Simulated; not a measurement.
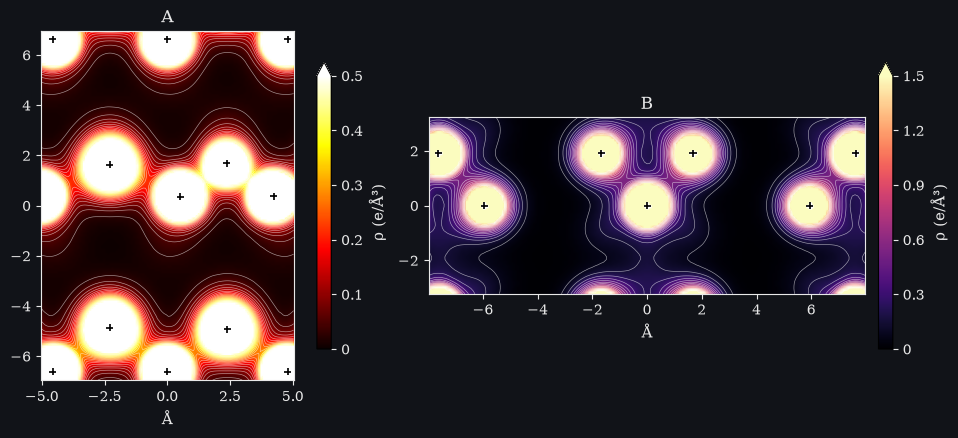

The valence electron density of 2 systems, each on a plane through atoms (crosses mark nuclei in the plane).

The calculation used DFT PBE, scalar-relativistic, plane waves, PAW.

System 1: Cd8Te7N (cell charge −1, with a compensating background) (cell with a defect), the (011̄) plane of the calculation cell. 

```
CELL_PARAMETERS angstrom
0.00000 6.61926 -6.61926
6.61926 6.61926 0.00000
6.61926 0.00000 -6.61926
ATOMIC_POSITIONS crystal
Cd 0.49876 0.00777 0.49767
Cd 0.49882 0.49586 0.49768
Cd 0.02677 0.02409 0.42262
Cd 0.01072 0.49580 0.49767
Cd 0.42376 0.02384 0.02591
Cd 0.49874 0.49590 0.00961
Cd 0.02592 0.02303 0.02485
Cd 0.02706 0.42082 0.02563
N 0.12563 0.12268 0.12448
Te 0.12169 0.62742 0.12063
Te 0.63031 0.11886 0.12062
Te 0.63156 0.62860 0.12075
Te 0.12172 0.11876 0.62922
Te 0.12189 0.62859 0.63039
Te 0.63151 0.11893 0.63042
Te 0.62679 0.62383 0.62567
```

System 2: WSe2, the (110) plane of the conventional cell. Space group P6₃/mmc.

```
W Se
1.0
     3.32069    0.00000    0.00000
    -1.66035    2.87580    0.00000
     0.00000    0.00000   15.25732
W Se
2 4
Direct
  0.33333 0.66667 0.25000
  0.66667 0.33333 0.75000
  0.33333 0.66667 0.64002
  0.66667 0.33333 0.14002
  0.33333 0.66667 0.85998
  0.66667 0.33333 0.35998
```

Which map belongs to which system?

Answer. Panel A is system 1, Cd8Te7N: the plane holds Cd, N and Te. Cd–N (2.28 Å): ρ is about 0.48 e/Å³ halfway. Panel B is system 2, WSe2: the plane holds W and Se. W–Se (2.55 Å): ρ at the midpoint is about 0.54 e/Å³.

Wall times: PBE cell relaxation (6 atoms), 17 s on 2 threads; PBE relaxation (16 atoms), 6.9 min on 4 threads. They ran on Intel Xeon 6975P-C (Granite Rapids). Launch command of the longer: `dft run input.yaml --threads 4 --pin off --max-ram 8192MiB --backend cpu --events-out ev --progress --plain --runs-dir out`. The times give a sense of scale, and aren't a controlled comparison. The hosts were shared with other jobs. The program was a development build.
